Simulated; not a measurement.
**Single-point calculation, with input and output: W24N31Cl (part 2 of 2)**

The same run, continued: W24N31Cl (defect cell, 56 atoms in the cell); DFT PBE, scalar-relativistic, plane waves, PAW, spin-polarised; cutoff 420 eV, 2×2×2 k-mesh, Gaussian smearing of 0.05 eV, collinear spins. The structure derives from an entry of the Crystallography Open Database.

### What the program printed, continued
```
  k-point 1 ↑: bands = ["-55.1679", "-55.1359", "-55.1202", "-55.0896", "-55.0709", "-55.0462", "-55.0258", "-55.0006", "-54.9902", "-54.9867", ... 59 levels left out ..., "-19.1982", "-19.1834", "-19.1669", "-19.1482", "-19.1199", "-19.1185", "-19.0891", "-19.0472", "-19.0272", "-18.9932", "-18.9894", "-18.9727", "-18.9497", "-18.9416", "-18.9218", "-18.9116", "-18.8953", "-18.8894", "-18.8637", "-18.8562", "-18.8412", "-18.8293", "-18.8083", "-18.7932", "-18.7812", "-18.7729", "-18.7321", "-1.6261", "1.4222",
      "1.7477", "2.3100", "2.3882", "2.4427", "3.0767", "3.3097", "3.3538", "3.4319", "3.9885", "4.0167", "4.1267", "4.1896", "4.2021", "4.2803", "4.3602", "4.4405", "4.4830", "4.4970", "4.5125", "4.6519", "5.0155", "5.0208", "5.1285", "5.1894", "5.2783", "5.3105", "5.3382", "5.3724", "5.6775", "5.8008", "8.6211", "8.6767", "9.0594", "10.1614", "10.1845", "10.4474", "10.5179", "10.8147", "10.8909", "10.9639",
      "11.1634", "11.3966", "11.4690", "11.5360", "11.9006", "11.9438", "12.0214", "12.0894", "12.1508", "12.2904", "12.3445", "12.3502", "12.4446", "12.6000", "12.6185", "12.7086", "12.7828", "12.8028", "12.8421", "12.9223", "12.9455", "13.0360", "13.0719", "13.0964", "13.1168", "13.1594", "13.1741", "13.1970", "13.2172", "13.2875", "13.4465", "13.4749", "13.4852", "13.5437", "13.6975", "13.7709", "13.8720", "13.9190", "14.0080", "14.0598",
      "14.0881", "14.1174", "14.1860", "14.2334", "14.2798", "14.3061", "14.3215", "14.3510", "14.4479", "14.5699", "14.6008", "14.6318", "14.6716", "14.6920", "14.7981", "14.8626", "14.8768", "14.8942", "14.9244", "15.0030", "15.2414", "15.2753", "15.3094", "15.4086", "15.4217", "15.5053", "15.6552", "15.7600", "15.8241", "15.8942", "16.4315", "16.5200", "16.5745", "16.6490", "16.7089", "16.7733", "17.0386", "17.1155", "17.2202", "17.2594",
      "17.3289", "17.3715", "17.4218", "17.4883", "17.7258", "17.7707", "17.8295", "17.8719", "17.9174", "17.9304", "18.1038", "18.2514", "18.2935", "18.3342", "18.3663", "18.3862", "18.7025", "18.8407", "18.8648", "19.0164", "19.1499", "19.3232", "19.3880", "19.4310", "19.4743", "19.5746", "19.6642", "19.6796", "19.7315", "19.7849", "19.8832", "19.9686", "20.2541", "20.3566", "20.4772", "20.5180", "20.5298", "20.9525", "21.1075", "21.3390",
      "21.3441", "21.3961", "21.4406", "21.4883", "21.6377", "21.7480", "21.7886", "21.8763", "21.9362", "21.9828", "22.0187"]
  k-point 2 ↑: bands = ["-55.1677", "-55.1360", "-55.1210", "-55.0880", "-55.0720", "-55.0459", "-55.0251", "-54.9998", "-54.9901", "-54.9884", ... 59 levels left out ..., "-19.2041", "-19.1767", "-19.1722", "-19.1585", "-19.1383", "-19.1239", "-19.0833", "-19.0502", "-19.0151", "-19.0016", "-18.9873", "-18.9755", "-18.9502", "-18.9434", "-18.9214", "-18.9196", "-18.9040", "-18.8780", "-18.8622", "-18.8439", "-18.8309", "-18.8247", "-18.8122", "-18.7970", "-18.7883", "-18.7668", "-18.7375", "-1.6335", "1.4375",
      "1.7352", "2.2675", "2.4347", "2.4479", "3.0747", "3.3278", "3.3947", "3.4071", "4.0021", "4.0839", "4.1112", "4.1793", "4.1925", "4.2015", "4.3726", "4.4419", "4.4752", "4.5149", "4.5298", "4.5906", "5.0269", "5.1299", "5.1446", "5.1866", "5.2886", "5.3147", "5.3495", "5.3761", "5.6506", "5.7740", "8.5040", "8.5898", "8.9522", "10.0892", "10.2249", "10.3259", "10.4756", "10.7773", "10.8632", "10.9334",
      "11.1024", "11.3491", "11.4094", "11.4963", "11.8855", "11.9661", "12.0333", "12.0995", "12.1693", "12.1860", "12.2935", "12.5168", "12.5354", "12.6151", "12.6814", "12.7229", "12.7554", "12.8389", "12.9474", "12.9833", "13.0124", "13.0230", "13.0946", "13.1206", "13.1823", "13.2002", "13.2536", "13.3255", "13.3663", "13.3845", "13.4410", "13.4612", "13.5399", "13.6105", "13.6731", "13.8044", "13.8574", "13.8831", "13.9582", "13.9673",
      "14.1306", "14.1373", "14.1721", "14.2075", "14.2822", "14.3286", "14.3454", "14.4233", "14.5136", "14.5489", "14.6545", "14.6809", "14.7585", "14.7896", "14.8154", "14.8372", "14.9193", "14.9413", "14.9434", "15.0400", "15.2059", "15.2843", "15.3168", "15.3430", "15.3865", "15.4554", "15.6593", "15.7590", "15.7900", "15.8460", "16.3586", "16.4815", "16.5316", "16.6907", "16.7512", "16.8873", "16.9864", "17.2035", "17.2499", "17.3243",
      "17.4033", "17.4226", "17.4679", "17.4823", "17.6126", "17.7395", "17.7577", "17.8777", "17.8994", "18.0380", "18.1580", "18.1933", "18.3056", "18.3104", "18.3616", "18.3952", "18.5336", "18.7614", "18.8830", "18.9077", "19.0259", "19.1551", "19.3351", "19.3851", "19.4378", "19.5325", "19.5929", "19.6677", "19.7471", "19.8065", "19.8280", "19.9663", "20.1290", "20.2436", "20.4874", "20.5439", "20.6030", "20.9179", "21.1222", "21.2126",
      "21.3096", "21.3539", "21.3642", "21.5270", "21.5657", "21.7141", "21.8248", "21.8803", "21.8994", "22.0227", "22.0794"]
  k-point 7 ↓: bands = ["-55.1671", "-55.1364", "-55.1207", "-55.0894", "-55.0706", "-55.0460", "-55.0262", "-54.9998", "-54.9904", "-54.9885", ... 59 levels left out ..., "-19.2087", "-19.1849", "-19.1667", "-19.1543", "-19.1267", "-19.1162", "-19.0749", "-19.0408", "-19.0087", "-19.0070", "-18.9908", "-18.9637", "-18.9565", "-18.9495", "-18.9142", "-18.8919", "-18.8908", "-18.8861", "-18.8583", "-18.8517", "-18.8438", "-18.8196", "-18.8069", "-18.7987", "-18.7790", "-18.7607", "-18.7391", "-1.5595", "2.1226",
      "2.1387", "2.2139", "2.3129", "2.3416", "2.3513", "2.4699", "3.9326", "4.0297", "4.0759", "4.1141", "4.1680", "4.1798", "4.2158", "4.2644", "4.5649", "4.6272", "4.6978", "4.7288", "4.7739", "4.8226", "4.8316", "4.8416", "4.8655", "4.8709", "4.8792", "4.9028", "4.9256", "4.9345", "4.9989", "5.0191", "8.9688", "9.0594", "9.1086", "11.0968", "11.1437", "11.1650", "11.2302", "11.2883", "11.3932", "11.4495",
      "11.5114", "11.5587", "11.5887", "11.6287", "11.6825", "11.7240", "11.9431", "12.0021", "12.0369", "12.0838", "12.2944", "12.3036", "12.4014", "12.4468", "12.8632", "12.9111", "12.9304", "12.9777", "13.0145", "13.0408", "13.0744", "13.0997", "13.4827", "13.4915", "13.5423", "13.5588", "13.5933", "13.6027", "13.6581", "13.6795", "13.7054", "13.7235", "13.8092", "13.8221", "13.8359", "13.8422", "13.8768", "13.8841", "13.9776", "14.0254",
      "14.0412", "14.0565", "14.0669", "14.1476", "14.2206", "14.2420", "14.2639", "14.3744", "14.4018", "14.4656", "14.4781", "14.4930", "14.5163", "14.6059", "14.6716", "14.6791", "14.7119", "14.7329", "14.7711", "14.8224", "14.8565", "14.8905", "14.9480", "14.9692", "14.9953", "15.0258", "15.0519", "15.0930", "15.1057", "15.2247", "16.5805", "16.7359", "16.7869", "16.8281", "16.8504", "16.9064", "16.9471", "16.9656", "16.9712", "17.0598",
      "17.0981", "17.1468", "17.1624", "17.2034", "17.2331", "17.2720", "17.3446", "17.4989", "17.5190", "17.6013", "17.7446", "17.7936", "17.8429", "17.8625", "17.9547", "18.1209", "18.1358", "18.2046", "18.2485", "18.3343", "18.3568", "18.4006", "18.4297", "18.4962", "18.5313", "18.5399", "18.6020", "18.6550", "18.6809", "18.7549", "21.1092", "21.1558", "21.2162", "21.2348", "21.2865", "21.3244", "21.3697", "21.3714", "21.4683", "21.5653",
      "21.6708", "21.7140", "21.7225", "21.7718", "21.7892", "21.7953", "21.8678", "21.9004", "21.9368", "21.9452", "22.0248"]
--- Löwdin populations: 56 sites ---
  site symbol       q [e]    m [muB]
     0      W     13.1587     0.0000
     1      W     13.1126    -0.0000
     2      W     12.9926     0.0000
     3      W     12.9858    -0.0000
     4      W     13.0027    -0.0000
     5      W     12.9904    -0.0000
     6      W     12.9947     0.0000
     7      W     12.9872    -0.0000
     8      W     13.1533     0.0000
     9      W     12.9910    -0.0000
    10      W     12.9976     0.0000
    11      W     12.9921     0.0000
    12      W     13.1183     0.0000
    13      W     13.0106     0.0000
    14      W     12.9880     0.0000
    15      W     12.9965     0.0000
    16      W     13.1595     0.0000
    17      W     13.0157    -0.0000
    18      W     13.1263     0.0000
    19      W     13.0007    -0.0000
    20      W     13.0033     0.0000
    21      W     13.0039    -0.0000
    22      W     13.0184     0.0000
    23      W     13.0031    -0.0000
    24     Cl      6.4015    -0.0000
    25      N      5.6325     0.0000
    26      N      5.6514     0.0000
    27      N      5.6535     0.0000
    28      N      5.6379    -0.0000
    29      N      5.6524    -0.0000
    30      N      5.6541    -0.0000
    31      N      5.6612    -0.0000
    32      N      5.7218    -0.0000
    33      N      5.6972    -0.0000
    34      N      5.6951    -0.0000
    35      N      5.6739     0.0000
    36      N      5.7006     0.0000
    37      N      5.7012     0.0000
    38      N      5.6983     0.0000
    39      N      5.7038     0.0000
    40      N      5.7227    -0.0000
    41      N      5.6880     0.0000
    42      N      5.7076    -0.0000
    43      N      5.7070    -0.0000
    44      N      5.7123    -0.0000
    45      N      5.6830     0.0000
    46      N      5.7093    -0.0000
    47      N      5.7068     0.0000
    48      N      5.7208    -0.0000
    49      N      5.7041     0.0000
    50      N      5.7109    -0.0000
    51      N      5.7064     0.0000
    52      N      5.6860    -0.0000
    53      N      5.7021    -0.0000
    54      N      5.6814    -0.0000
    55      N      5.7078     0.0000
  spilling = 0.004829 (of n_electrons = 498.000000)
--- Band densities, each state counted as filled ---
  window                                       electrons  max residual (eV)  cut levels
  e_range: [-0.25, 0.25]             3.000000 + 3.000000             3.6e-6           0
  e_range: [-1.2, 0]                 9.250000 + 9.250000             3.7e-6           0
  e_range: [0, 1.2]                  8.500000 + 8.500000             3.6e-6           0
```

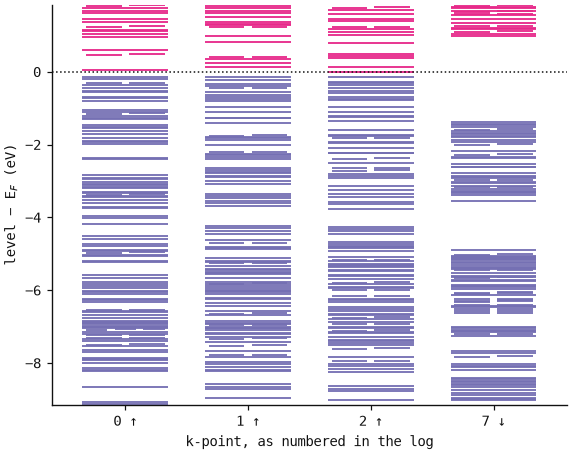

*Kohn–Sham levels near the Fermi level (dotted) at the few k-points that the log prints; levels within 0.02 eV of each other stand side by side.*

The system is metallic on the full mesh.

The run was set up as follows.

### The input
```yaml
crystal:
  lattice:
    - [8.244, 0.0, 0.0]
    - [0.0, 8.244, 0.0]
    - [0.0, 0.0, 8.244]
  atoms:
    - { symbol: W, position: [0.2400285409, 0.2681479367, -0.0359583196] }
    - { symbol: W, position: [0.2580064577, 0.2609856874, 0.490067822] }
    - { symbol: W, position: [0.2361429525, 0.7612194072, -0.0192391438] }
    - { symbol: W, position: [0.2653036364, 0.7561987339, 0.4848980248] }
    - { symbol: W, position: [0.7375804413, 0.2409416063, -0.016962097] }
    - { symbol: W, position: [0.7534565584, 0.2404558617, 0.4891427588] }
    - { symbol: W, position: [0.7370482558, 0.7407652998, -0.0163741331] }
    - { symbol: W, position: [0.7652432186, 0.7402712263, 0.4847068791] }
    - { symbol: W, position: [-0.0369697741, 0.2394163139, 0.2682738924] }
    - { symbol: W, position: [0.0185639279, 0.2662613116, 0.7562582786] }
    - { symbol: W, position: [-0.0212744603, 0.7369275099, 0.260581841] }
    - { symbol: W, position: [0.0199184902, 0.7659591466, 0.7598591097] }
    - { symbol: W, position: [0.4864830136, 0.259184533, 0.2649365296] }
    - { symbol: W, position: [0.5214817895, 0.2355126345, 0.761272435] }
    - { symbol: W, position: [0.4841408379, 0.7551790608, 0.2605570024] }
    - { symbol: W, position: [0.5214483851, 0.7364759844, 0.761739425] }
    - { symbol: W, position: [0.2672946555, -0.0317227531, 0.2621431714] }
    - { symbol: W, position: [0.2390864226, -0.0191919119, 0.7571567567] }
    - { symbol: W, position: [0.2644130181, 0.489332025, 0.2568690137] }
    - { symbol: W, position: [0.2399491326, 0.4865112989, 0.750327937] }
    - { symbol: W, position: [0.7567218816, 0.0174102052, 0.2589560307] }
    - { symbol: W, position: [0.73989252, 0.0184968598, 0.7589169973] }
    - { symbol: W, position: [0.7603102678, 0.5202160787, 0.25929039] }
    - { symbol: W, position: [0.73931948, 0.5201861746, 0.7602950656] }
    - { symbol: Cl, position: [0.2206442743, 0.2266859982, 0.2195084838] }
    - { symbol: "N", position: [0.2736497256, 0.2317307386, 0.7272924487] }
    - { symbol: "N", position: [0.2274459315, 0.7304865988, 0.2306090069] }
    - { symbol: "N", position: [0.2727556549, 0.7345462188, 0.7326961266] }
    - { symbol: "N", position: [0.7248223453, 0.2700430352, 0.2319780568] }
    - { symbol: "N", position: [0.7717292277, 0.2692906987, 0.7345133896] }
    - { symbol: "N", position: [0.7303569302, 0.7689914594, 0.2332940606] }
    - { symbol: "N", position: [0.7716896302, 0.7683216068, 0.7336615984] }
    - { symbol: "N", position: [0.247997642, 0.0064779296, 0.0060794648] }
    - { symbol: "N", position: [0.2563757054, 0.0046554872, 0.5056054673] }
    - { symbol: "N", position: [0.2472027295, 0.5077946784, 0.0035595241] }
    - { symbol: "N", position: [0.2553240108, 0.5075191784, 0.5050783132] }
    - { symbol: "N", position: [0.7443711778, -0.0052414195, 0.0085825325] }
    - { symbol: "N", position: [0.7515478588, -0.0070654236, 0.50872442] }
    - { symbol: "N", position: [0.7455367543, 0.4945739694, 0.0082231771] }
    - { symbol: "N", position: [0.7536866363, 0.4941088011, 0.5078157131] }
    - { symbol: "N", position: [-0.0065392429, 0.2569065605, 0.0028890823] }
    - { symbol: "N", position: [0.0036600521, 0.2483591625, 0.5063477166] }
    - { symbol: "N", position: [-0.008794842, 0.7553686505, 0.0075664769] }
    - { symbol: "N", position: [0.0106065274, 0.7473823259, 0.5071106409] }
    - { symbol: "N", position: [0.4922045529, 0.2476625576, 0.0086718064] }
    - { symbol: "N", position: [0.5050807307, 0.2532895796, 0.5110163193] }
    - { symbol: "N", position: [0.4911055137, 0.7454678765, 0.0090157335] }
    - { symbol: "N", position: [0.510338382, 0.750329934, 0.5090887829] }
    - { symbol: "N", position: [0.0030296991, -0.0045831012, 0.2575518333] }
    - { symbol: "N", position: [-0.0062575711, 0.0102216048, 0.7531456582] }
    - { symbol: "N", position: [0.0076881293, 0.4933113112, 0.2550894016] }
    - { symbol: "N", position: [-0.006908664, 0.5105552766, 0.7517467891] }
    - { symbol: "N", position: [0.5057280828, 0.0033382042, 0.2577381254] }
    - { symbol: "N", position: [0.4937783334, -0.0081534174, 0.7553867207] }
    - { symbol: "N", position: [0.5099994418, 0.5045489632, 0.257570245] }
    - { symbol: "N", position: [0.4935995986, 0.4920087313, 0.7541904522] }
magnetization:
  spin_polarized: true
basis:
  ecutwfc: 420
  fft_grid_basis: typed
kpoints:
  mp_grid: { grid: [2, 2, 2] }
hamiltonian:
  xc: pbe
  pseudopotentials: { kind: paw }
scf:
  occupations: { method: gaussian, width: 0.05 }
  n_extra_bands: 20
output:
  forces: true
  stress: false
  eigenvalues: true
  bader: false
  write_density: false
  volumetric_format: npy
  populations: true
  band_densities:
    - { e_range: [-0.25, 0.25] }
    - { e_range: [-1.2, 0.0] }
    - { e_range: [0.0, 1.2] }
  dos:
    e_range: [-30, 8]
    de: 0.02
    method: { smearing: { sigma: 0.03, scheme: gaussian } }
    projected: { site_lists: { Cl: [Cl], "N": ["N"], W: [W] } }
checkpoint:
  read: start.run
  write: ck
  compress: false
  write_wavefunctions: false
  write_every: 100000
```

Launched with:
```bash
dft run input.yaml --threads 8 --pin off --max-ram 16384MiB --backend cpu --events-out ev --progress --plain --runs-dir out
```

### Results in brief

- outcome: converged
- electrons treated: 498
- free energy: −262215.3567 eV
- Fermi energy: 20.122 eV
- gap on the k-point mesh: none (metallic)
- net moment of the cell: 0.00 μB
- integrated absolute moment: 0.00 μB
- largest force (length of the vector): 0.019 eV/Å
- hardware: 8 threads of Intel Xeon @ 2.50GHz (Skylake/Cascade Lake), 32 GiB of memory available, shared host
- wall time: 4.4 min (CPU time 33 min)
- peak memory: 7.7 GiB

### Remarks

Warnings of the run: no lower state was ruled out. Spin–orbit coupling is left out, which matters for W.
